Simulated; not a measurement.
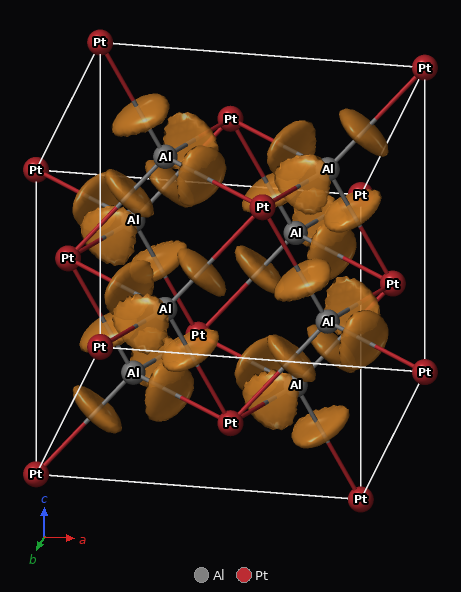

The picture shows: Al2Pt. Isosurface of the ELF at 0.6 (orange), seen at an oblique angle. Only the valence region is drawn (cores and ρ < 0.01 e/Å³ removed). Sticks mark near contacts.

Space group Fm-3m.

Computed with DFT PBE, scalar-relativistic, plane waves, PAW.

In a PAW calculation such maps are meaningful between the atoms, not at the nuclei.

Q: Where are the electrons localised?

A: The ELF exceeds this value in 32 lobes of the valence shell of Al pointing towards Pt (polar bonds), counted in one cell of 12 atoms. Any copies at cell faces, edges or corners count once.

Values along the shortest contacts:
Al–Pt (2.57 Å): the ELF is about 0.50 at the midpoint.

Q: Does the calculation make it a metal, or give it a gap?

A: It has no gap at the Fermi level at this level of theory.

Cost: the PBE cell relaxation behind this (3 atoms in its input) took 3.9 s of wall time on 4 threads of Arm Neoverse V2, with a peak memory of 0.4 GiB. The host was shared with other jobs. The program was a development build.
